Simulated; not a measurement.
Start from this file.

```
Ta N
1.0
     2.93800    0.00000    0.00000
    -1.46900    2.54438    0.00000
     0.00000    0.00000    2.88300
Ta N
1 1
Cartesian
  0.0000 1.6963 1.4415
  0.0000 0.0000 0.0000
```

Q: Describe what this structure looks like.

A: It has the composition TaN. The atoms follow space group P-6m2 (No. 187); the Bravais lattice is primitive hexagonal. The structure is of the kind named tungsten carbide (WC) type. The cell has 2 atoms, namely 1 Ta, 1 N. Around each Ta lie eight Ta and six N (2.88 to 2.94 Å to Ta, 2.23 Å to N). N is linked to six Ta in a trigonal prismatic arrangement at 2.23 Å. The bonds build a three-dimensional framework.

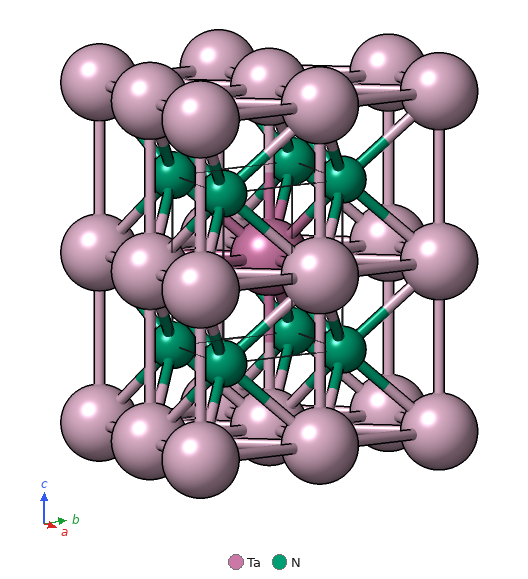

The crystal in a ball-and-stick representation, seen slightly off an axis. The edges of the conventional unit cell are marked. Atoms just outside the outline that bond to atoms inside are added, in fainter colours. Colours: tantalum pink, nitrogen teal.

Provenance: a structure as deposited in the Crystallography Open Database. Earlier steps of the study, as a rule a relaxation of our own, may have changed the cell and positions, so they can lie some per cent off the listed ones. It went into a calculation with the program.

At this level of theory the run's own cell isn't at rest (stretched, at -5 GPa), so its distances can differ from those at equilibrium, the more so the softer the solid.

A run of the PBEsol single point behind this (2 atoms in its input) needed 8.9 s of wall time on one thread of Arm Neoverse V2, with a peak memory of 0.39 GiB. The command was `dft run input.yaml --threads 1 --pin off --max-ram 2560MiB --backend cpu --events-out ev --progress --plain --runs-dir out`. The host was shared, so the time is rough. The program was a development build.
